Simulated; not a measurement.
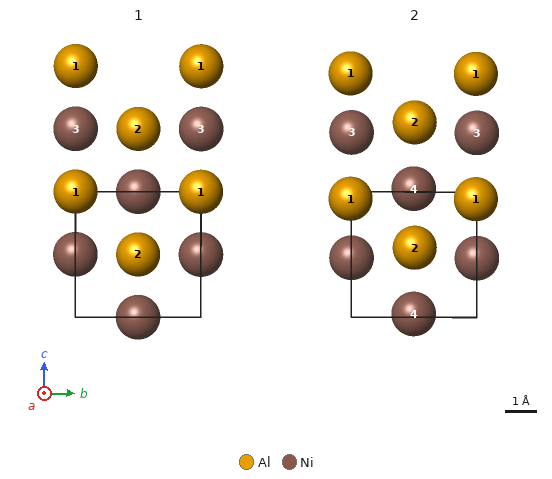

Two geometries of crystalline AlNi (set up in P-1), drawn at one scale. One is the start of a relaxation, the other its converged end. The picture is a spheres-only view of the cell of the calculation, repeated 1 × 1 × 2 with one cell outlined, seen along the a axis.

Computed with DFT PBEsol, scalar-relativistic, plane waves, PAW. Set-up: plane-wave cutoff 420 eV; k-point mesh 12 × 8 × 8; occupations gaussian; smearing width 0.15 eV; no spin polarisation; cell and atoms relaxed; force threshold 0.01 eV/Å; at most 80 steps.

Question: Which geometry has the lower energy?

Answer: Structure 1 is the relaxed one. Case: a zone-boundary wave of random shape, sigma 0.1 Å; relaxed back. The largest moves relative to the cell, 0.23 Å, are those of Al1 and Al2. Al2 goes roughly along −c. By element the largest moves are Al 0.23 Å, Ni 0.19 Å. The drawn cell changes at constant volume: a 2.859 → 2.850 Å (−0.3 %), b = c 4.050 → 4.057 Å (+0.2 %), α 90.2° → 90.0°. Some distances before and after: Al1–Al2 3.222 → 2.868 Å, Al1–Al2 (another image) 2.524 → 2.869 Å, Al1–Al2 (another image) 3.174 → 2.869 Å, Al1–Al2 (another image) 2.608 → 2.869 Å. Within 0.06 Å the space group is P-1 at the start and Pm-3m at the end; at a tighter tolerance it can be lower. The energy falls by 0.564 eV per cell of the calculation in 4 accepted moves (5 points after the start). The largest force component goes from 1.3 to 0.0002 eV/Å. The pressure goes from 4.65 to 0.01 GPa. At 1 point the geometry stayed and the basis and grid were re-selected for the new cell (energy shift of less than 0.05 meV per cell of the calculation at most each time). Cost: 42 s on 2 threads of Intel(R) Xeon(R) 6975P-C (Granite Rapids), with other jobs on the host, peak memory 0.69 GiB.

Limits of the set-up: an element that often carries a moment was run without spin polarisation.
